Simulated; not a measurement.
## LaTi$_{15}$O$_{32}$: single-point calculation (part 1 of 2)

- system: LaTi$_{15}$O$_{32}$ (defect cell, 48 atoms in the cell)
- method: DFT PBE, scalar-relativistic, plane waves, PAW, spin-polarised

The structure derives from an entry of the Crystallography Open Database. Figures and captions count atoms from 1; the log counts them from 0 in places.

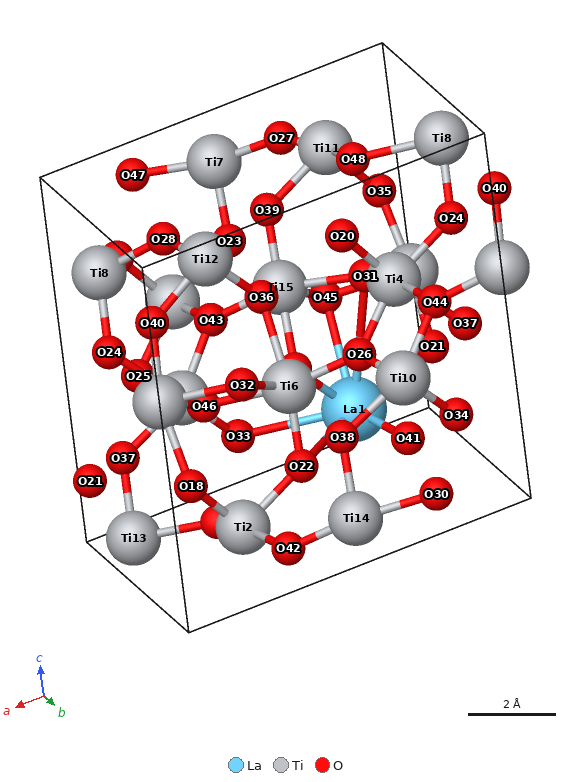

**Figure 1.** The input geometry (ball-and-stick view of the cell of the calculation, seen at an oblique angle; atoms are numbered from 1 in the order of the input). An atom can appear more than once, as a periodic image.

**Summary**

| quantity | value |
| --- | --- |
| outcome | converged |
| electrons treated | 383 |
| free energy | −61965.2875 eV |
| Fermi energy | 9.499 eV |
| gap on the k-point mesh | none (metallic) |
| net moment of the cell | 0.00 μB |
| integrated absolute moment | 0.00 μB |
| largest force (length of the vector) | 0.045 eV/Å |
| hardware | 4 threads of Arm Neoverse V2, 24 GiB of memory available, shared host |
| wall time | 5.2 min (CPU time 21 min) |
| peak memory | 3.6 GiB |

**Input file**
```yaml
crystal:
  lattice:
    - [-4.515, 5.497, 4.939]
    - [4.515, -5.497, 4.939]
    - [4.515, 5.497, -4.939]
  atoms:
    - { symbol: La, position: [0.2401381312, 0.12526962, 0.1152781625] }
    - { symbol: Ti, position: [0.7168806134, 0.6250653499, 0.0916039616] }
    - { symbol: Ti, position: [0.7067171108, 0.1251318736, 0.5817028107] }
    - { symbol: Ti, position: [0.2096066916, 0.6250662528, 0.5843706215] }
    - { symbol: Ti, position: [0.0335263734, 0.1299596248, 0.4200382761] }
    - { symbol: Ti, position: [0.5466328846, 0.6521587093, 0.4217861925] }
    - { symbol: Ti, position: [0.54020396, 0.120073037, 0.9035782591] }
    - { symbol: Ti, position: [0.0201777834, 0.5980960098, 0.8943244592] }
    - { symbol: Ti, position: [0.7779184677, 0.3758322378, 0.4069601587] }
    - { symbol: Ti, position: [0.2813602389, 0.874138091, 0.4018438881] }
    - { symbol: Ti, position: [0.2877764732, 0.3699125593, 0.9107820297] }
    - { symbol: Ti, position: [0.791047842, 0.8800053461, 0.917536564] }
    - { symbol: Ti, position: [0.9616616642, 0.3716884493, 0.0890256941] }
    - { symbol: Ti, position: [0.4597367172, 0.8592849866, 0.0792861303] }
    - { symbol: Ti, position: [0.4700547636, 0.3905955027, 0.6002404612] }
    - { symbol: Ti, position: [0.9675814424, 0.8782721469, 0.5898701924] }
    - { symbol: O, position: [0.4592055419, 0.401231888, 0.3746637126] }
    - { symbol: O, position: [0.9036958116, 0.8473972734, 0.3282344213] }
    - { symbol: O, position: [0.8972299417, 0.3319188096, 0.8249579742] }
    - { symbol: O, position: [0.3934870809, 0.8446125941, 0.8264583521] }
    - { symbol: O, position: [-0.0142074678, 0.0670796493, 0.1792095306] }
    - { symbol: O, position: [0.5206814782, 0.5777075439, 0.1757224296] }
    - { symbol: O, position: [0.5146108969, 0.0720736205, 0.6650376841] }
    - { symbol: O, position: [0.0148707906, 0.5731790598, 0.6681110965] }
    - { symbol: O, position: [0.8431008901, 0.1779406998, 0.4423403796] }
    - { symbol: O, position: [0.345125381, 0.6766856728, 0.4412315369] }
    - { symbol: O, position: [0.3622502494, 0.1828678248, 0.9187235021] }
    - { symbol: O, position: [0.848395815, 0.672453592, 0.9428471804] }
    - { symbol: O, position: [0.7310902434, 0.4026538238, 0.0560509177] }
    - { symbol: O, position: [0.2237645111, 0.8490142062, 0.057094443] }
    - { symbol: O, position: [0.2321358831, 0.4052275343, 0.5482931435] }
    - { symbol: O, position: [0.7433780718, 0.9181701375, 0.5650931539] }
    - { symbol: O, position: [0.5779412994, 0.1478463563, 0.1716862876] }
    - { symbol: O, position: [0.0891112277, 0.6466265002, 0.1743037703] }
    - { symbol: O, position: [0.0999539975, 0.1557980146, 0.6704644242] }
    - { symbol: O, position: [0.5955787819, 0.6711886694, 0.6898943576] }
    - { symbol: O, position: [0.9757050669, 0.421867051, 0.3266336536] }
    - { symbol: O, position: [0.4834886889, 0.9166615627, 0.3257250749] }
    - { symbol: O, position: [0.4895295002, 0.4347365036, 0.8310131351] }
    - { symbol: O, position: [0.9695703671, 0.9127734264, 0.8168996763] }
    - { symbol: O, position: [0.1543028104, 0.3373875962, 0.0565671213] }
    - { symbol: O, position: [0.6464144598, 0.8151238092, 0.0544587914] }
    - { symbol: O, position: [0.6593727434, 0.3334029946, 0.566769578] }
    - { symbol: O, position: [0.1550497279, 0.8280759499, 0.5535890277] }
    - { symbol: O, position: [0.2740631321, 0.1021175491, 0.4296229058] }
    - { symbol: O, position: [0.7781913293, 0.6035577871, 0.442306882] }
    - { symbol: O, position: [0.7649946481, 0.0942803269, 0.94388205] }
    - { symbol: O, position: [0.2688342044, 0.578788207, 0.9242359979] }
magnetization:
  spin_polarized: true
basis:
  ecutwfc: 420
  fft_grid_basis: typed
kpoints:
  mp_grid: { grid: [2, 2, 2] }
hamiltonian:
  xc: pbe
  pseudopotentials: { kind: paw }
scf:
  occupations: { method: gaussian, width: 0.05 }
  n_extra_bands: 18
output:
  forces: true
  stress: false
  eigenvalues: true
  bader: false
  write_density: false
  volumetric_format: npy
  populations: true
  band_densities:
    - { e_range: [-0.25, 0.25] }
    - { e_range: [-1.2, 0.0] }
    - { e_range: [0.0, 1.2] }
  dos:
    e_range: [-30, 8]
    de: 0.02
    method: { smearing: { sigma: 0.03, scheme: gaussian } }
    projected: { site_lists: { La: [La], O: [O], Ti: [Ti] } }
checkpoint:
  read: start.run
  write: ck
  compress: false
  write_wavefunctions: false
  write_every: 100000
```

Command:
```bash
dft run input.yaml --threads 4 --pin off --max-ram 10240MiB --backend cpu --events-out ev --progress --plain --runs-dir out
```

**Output**
```
Warning: checkpoint.read: spin seed differs: saved 93faea09e9ce…, current 083a080d8c0e…; the loaded state replaces the seed-built initial guess (but the starting_ns of a DFT+U solve that opens without the state's occupation matrices), so the run may converge into the producing seed's basin, or, where the symmetry group that follows from this deck's starting moments and starting_ns does not hold the saved magnetisation, lose that magnetisation at its first build. Where atoms have moved since the state was saved, this difference can also decide whether moments are moved with them. A self-consistent run of this deck without the state starts from its starting moments and, under a DFT+U term, its starting_ns
La: projections on atomic orbitals take those of the free atom [Kr 4d10] 4f0 5s2 5p6 5d1 6s2, of charge +0.00 (hamiltonian.pseudopotentials.projection_atoms); the dataset's partial waves leave at most 1.9e-5 of an orbital's norm unspanned inside its sphere
scf.n_extra_bands = 18 over 192 filled bands (N_el = 383.0): the run solves 210 bands
Engine: dft, aarch64-unknown-linux-gnu
Pseudopotentials: kind: paw
Pseudopotential: La, paw, valence charge 11, recommended cutoff 420 eV (normal), La.paw
Pseudopotential: Ti, paw, valence charge 12, recommended cutoff 420 eV (normal), Ti.paw
Pseudopotential: O, paw, valence charge 6, recommended cutoff 420 eV (normal), O.paw
Functional definition: PBE
  parameter kappa = 0.804
  parameter beta = 0.06672455060314922
  exchange = pbe_x(kappa = kappa, mu = beta*pi^2/3)
  correlation = pbe_c(beta = beta)
Crystal: 48 atoms, lattice volume = 490.323 Å³
Basis set: ecut = 420 eV, 9621 PW (Γ), exchange–correlation on 120×120×120 points (8 copies of the dense FFT grid, shifted against one another)
Bands: 210, of which v1, the nominal top of the filled ones, is band 192 counted from 1 (191 counted from 0)
Symmetry: 1 space group operations
Space group: P1 (ITA 1), of the structure as read, at distance tolerance 7.9e-5 Å
k-points: 8
Non-local potential: La, projectors of the file, l = 0: 3, l = 1: 2, l = 2: 2, l = 3: 3
Non-local potential: Ti, projectors of the file, l = 0: 3, l = 1: 2, l = 2: 3, l = 3: 1
Non-local potential: O, projectors of the file, l = 0: 2, l = 1: 2, l = 2: 1
PAW form: soft (Blöchl's): semilocal exchange-correlation on the pseudo side does not see the compensation charge
PAW one-centre angular grid: La, 590 points (default); XC on 64 Gauss nodes
PAW one-centre angular grid: Ti, 590 points (default); XC on 64 Gauss nodes
PAW one-centre angular grid: O, 110 points (default); XC on 64 Gauss nodes
Initial density: read from a saved state, or passed on in memory by an earlier SCF of this step, an earlier step, the calling program or the single point that the run made first
Stability of the state it starts from, as read at its close in the collinear treatment: not read negative (Ritz values of 1 − χ₀K, real part plus size of imaginary part, from 0.30 to 0.37, by its mixing steps under no symmetry); its run was given moments
Initial wavefunctions: pseudopotential atomic-orbital guess
Functional: x = pbe(κ = 0.804, μ = 0.2195149727645171), c = pbe(β = 0.06672455060314922)
iter 1 solved again at ethr=2.45e-8 eV; its pass at ethr=3.10e-3 eV (dr2=9.39e-5 eV) is discarded
SCF iter   1: F=—  HF=-61965.287503 eV  |F-HF|=—  |Δ(HF+E_count)|=         —  Δρ=7.25e-7 (↑6.85e-7 ↓7.25e-7)  dr2=1.31e-8  dr2_m=9.42e-11  M=0.000 μB ∫|m|=0.000 μB  β_m=0.30  ethr=2.45e-8  ⟨swp⟩=5.1  Hψ=24610  notcnv=0
preconditioner: auto → Kerker (q_TF=auto, 2.618 Å⁻¹)  [metal: Δε(μ)=0.048 eV  Ē_g=9.227 eV  σ=0.050 eV  W_gap=0.48  n_scr=154 (ndim 8)  ℏωp=27.1 eV  f_vac=0.014  D(μ)=10.05/eV (n_scr^D=62)]
spin=Collinear: Kerker preconditioning applied to the charge; magnetization (m = ρ↑ − ρ↓) channel mixes plain (no charge-response kernel on spin).
SCF iter   2: F=-61965.287502 eV  HF=-61965.287502 eV  |F-HF|=2.66e-9  |Δ(HF+E_count)|=   9.36e-7  Δρ=3.47e-7 (↑2.90e-7 ↓3.47e-7)  dr2=5.15e-9  dr2_m=8.28e-11  M=0.000 μB ∫|m|=0.000 μB  ethr=3.41e-12  ⟨swp⟩=4.0  Hψ=10568  notcnv=0
SCF 1 converged in 2 iterations: F = -61965.287502 eV  dr2 = 5.15e-9
  greatest PAW one-centre occupation: 0.999 electrons in one spin orbital (limit 2), on the Ti atom at site 2 (counted from 0), in its partial waves of l = 0
NSCF: frozen V_eff on 8 k-points
SCF converged after 2 iterations
Magnetization: 0.0001 μB (191.5001 up, 191.4999 down)
Absolute magnetization: 0.0001 μB (∫|ρ↑−ρ↓|, with the PAW one-centre terms)
Spin contamination: 0.0000 ħ² per cell (⟨S²⟩ above its minimum at these occupations)
Per-site moments (μB) at R_I (Å): [(3.0321282555587913e-6, 0.88782113371562), (-5.854189944574681e-7, 0.7670723790531433), (-3.485608066535174e-7, 0.7726759134785673), (-4.2277115666514626e-7, 0.771185451391459), (-3.0678413907108383e-7, 0.7480200631389871), (-1.1212045911906946e-6, 0.758657356931184), (-3.010642958111232e-7, 0.7478651731809859), (-1.0800190230292973e-6, 0.7582219672361319), (-5.07923831006959e-7, 0.7637814040696559), (-4.995472957878353e-7, 0.7635563272531651), (-6.566307583159915e-7, 0.7532998008002878), (-6.903429414622068e-7, 0.7530447814355192), (-3.0519337991599395e-7, 0.7609088516597526), (-1.0167395755433312e-6, 0.7491208458680305), (-1.03607608053557e-6, 0.7488126471305798), (-3.134580877157708e-7, 0.7608502427548813), (1.4726505763477983e-5, 0.758657356931184), (9.179369787006744e-7, 0.7670723790531433), (7.620662143599443e-7, 0.7726759134785673), (8.579840981680809e-7, 0.771185451391459), (3.3964153764750026e-6, 0.7480200631389871), (3.945437202369013e-6, 0.7679328427068184), (1.5170788894305827e-6, 0.7676663715237235), (2.512274598037763e-6, 0.767148082343481), (1.4887839945886345e-6, 0.7671626354401984), (2.5898631200169017e-6, 0.7672101148526522), (3.2885698094347166e-6, 0.7478651731809859), (3.929134125449266e-6, 0.7683593456974352), (8.969281299235145e-7, 0.7671675753015336), (1.4051642972599577e-5, 0.7582219672361319), (9.192710736630486e-7, 0.7717768931953115), (7.648938006208721e-7, 0.7732520832576959), (1.4954660673093895e-6, 0.7844945901540566), (2.1043673987477156e-6, 0.7635563272531651), (6.419419416683458e-7, 0.7684388124777154), (5.943757209873191e-6, 0.7530447814355192), (1.2907187002963064e-6, 0.7703332326268607), (2.7589382387954664e-6, 0.7863589411272142), (4.618736722110855e-6, 0.7488126471305798), (3.065395245504046e-6, 0.7608502427548813), (2.9828946886821436e-6, 0.7609088516597526), (4.769458777328228e-6, 0.7491208458680305), (2.826883328173707e-6, 0.7868206557466788), (1.3122067535158123e-6, 0.7706189857444026), (1.4971392015792575e-6, 0.7847647174318338), (2.265862870925102e-6, 0.7637814040696559), (6.48629570461669e-7, 0.7686788726794055), (5.6659245648352e-6, 0.7532998008002878)]
Free energy (F): -61965.287502 eV
Harris-Foulkes:  -61965.287502 eV  (|F-HF|=2.66e-9)
Internal energy: -61965.274937 eV  (E = F + TS)
E sigma→0 (E₀):  -61965.281220 eV
Entropy (-TS):   -0.012565 eV (-0.262 meV/atom)
Fermi energy:    9.498517 eV
--- Per-component energies (eV) ---
  E_band       = -2649.443343
  E_kinetic    = 9938.703746
  E_local      = -23337.151563  (includes V_loc(G=0)·N_el)
  E_nonlocal   = 1675.200722
  E_hartree    = 8909.834580
  E_xc         = -3993.620748
  E_vxc        = -5031.378097  (∫ρ·V_xc dr)
  E_paw        = -26155.887462  (= ΣΔE_a)
  E_vpaw       = -3714.565787  (= ΣTr[D̂ρ^β])
  E_aug_tail   = 0.080072  (compensation charges beyond the density's cutoff)
  E_ewald      = -29002.434285
  E_smearing   = -0.012565  (= −TS)
  E_closure    = 0.000000  (closes the sum)
  Σ components = -61965.287502   (vs F -61965.287502, Δ=0.00e0)
--- Forces (eV/Å), atoms counted from 1 ---
  atom   1  La     0.00337835    -0.01214288     0.00038893
  atom   2  Ti    -0.00006653    -0.01020317     0.00364585
  atom   3  Ti    -0.00308708    -0.01450837     0.00298932
  atom   4  Ti    -0.00770975    -0.01263633     0.00111871
  atom   5  Ti    -0.00627071    -0.01187925    -0.00232439
  atom   6  Ti     0.00395501    -0.00778456    -0.00428233
  atom   7  Ti     0.00162997    -0.00998721     0.00722614
  atom   8  Ti     0.00224224    -0.00648746    -0.01148351
  atom   9  Ti     0.00857877    -0.01763451    -0.03199645
  atom  10  Ti    -0.00963184    -0.02291640     0.02373015
  atom  11  Ti     0.00871619     0.00460718    -0.01368700
  atom  12  Ti     0.00386409     0.00641640     0.01139903
  atom  13  Ti    -0.00464317    -0.00626149     0.04431427
  atom  14  Ti     0.00420272     0.00205913     0.00470799
  atom  15  Ti    -0.00813471    -0.00168542     0.00418429
  atom  16  Ti     0.00642552    -0.00489457    -0.02891315
  atom  17  O      0.01044962    -0.00225605     0.00753722
  atom  18  O      0.00017502     0.00106623    -0.00250834
  atom  19  O      0.00872902     0.01523776     0.00087693
  atom  20  O     -0.00433898    -0.00048364    -0.00476346
  atom  21  O     -0.00442523    -0.00547919     0.00012939
  atom  22  O     -0.00150164     0.00261277     0.00493032
  atom  23  O      0.00866598     0.00859552    -0.00996784
  atom  24  O     -0.00588936    -0.00206793     0.01914628
  atom  25  O     -0.00607047     0.00724551     0.00758910
  atom  26  O      0.00415327     0.00651375    -0.01548426
  atom  27  O     -0.00020968    -0.00330255     0.00192133
  atom  28  O     -0.00258355     0.00205215    -0.00627629
  atom  29  O      0.00054069    -0.00166951    -0.00236482
  atom  30  O     -0.00454115    -0.00229130    -0.00800963
  atom  31  O      0.01043372    -0.00294563     0.00663674
  atom  32  O     -0.00715314     0.01737494     0.00003737
  atom  33  O      0.00066554    -0.00026357     0.00607538
  atom  34  O      0.00036576     0.00452791    -0.00967001
  atom  35  O      0.00004769     0.00270527    -0.00102994
  atom  36  O     -0.01065537    -0.00490848     0.00396860
  atom  37  O      0.00488114     0.01858146     0.00856463
  atom  38  O     -0.00330386     0.00443516     0.00145899
  atom  39  O     -0.00013863     0.01751699    -0.01071063
  atom  40  O      0.00141944     0.00127551    -0.00165212
  atom  41  O     -0.00742219     0.00416599     0.00203529
  atom  42  O      0.00105077     0.01328220     0.01100760
  atom  43  O      0.00369252     0.00096344     0.00135768
  atom  44  O      0.00234917     0.01662742    -0.01413385
  atom  45  O     -0.00225274     0.00543463    -0.00771915
  atom  46  O      0.00045804     0.00292722     0.01154189
  atom  47  O     -0.00220194    -0.00143162    -0.00669992
  atom  48  O      0.00116159    -0.00011040    -0.00484259
  max |Σ_I F_I| component: 6.95e-6 eV/Å
--- Band table (eV; the first three rows and the last of 16) ---
```
